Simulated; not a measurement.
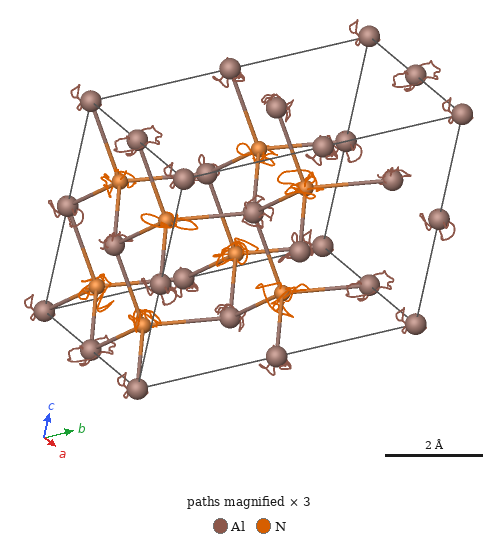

First-principles dynamics of a 16-atom cell of AlN (set up in F-43m), 300 fs long. Lines trace each atom's path, in the colour of its element; spheres stand at the starting positions. The excursions are magnified 3 times. Seen slightly off an axis in the reduced simulation cell.

The calculation used DFT PBEsol, scalar-relativistic, plane waves, PAW. Settings: plane-wave cutoff 420 eV; k-point mesh 2 × 2 × 2; Fermi-Dirac smearing 0.0388 eV; volume 1.01 times that of the reference cell; Langevin thermostat (NVT); set temperature 450 K; time step 2 fs; friction 0.05 per fs.

### Describe the motion.

Root-mean-square distances from the starting positions over the second half, with the common drift of all atoms taken out: N 0.11 Å, Al 0.10 Å. That is small against the typical shortest distance between atoms in the first frame, about 1.9 Å: the atoms vibrate about their sites and the arrangement holds. The mean temperature in the second half is 473 K (standard deviation 88 K). The potential energy in the second half lies on average 57.5 meV per atom above the first frame. The mean pressure there is 0.8 GPa.

Time and hardware: the PBEsol dynamics run behind this (16 atoms in its input) took 61 s on 4 threads (processor not recorded). Launch command: `dft run input.yaml --threads 4 --pin off --max-ram 5120MiB --backend cpu --events-out ev --progress --plain --runs-dir out`. The program was a development build.
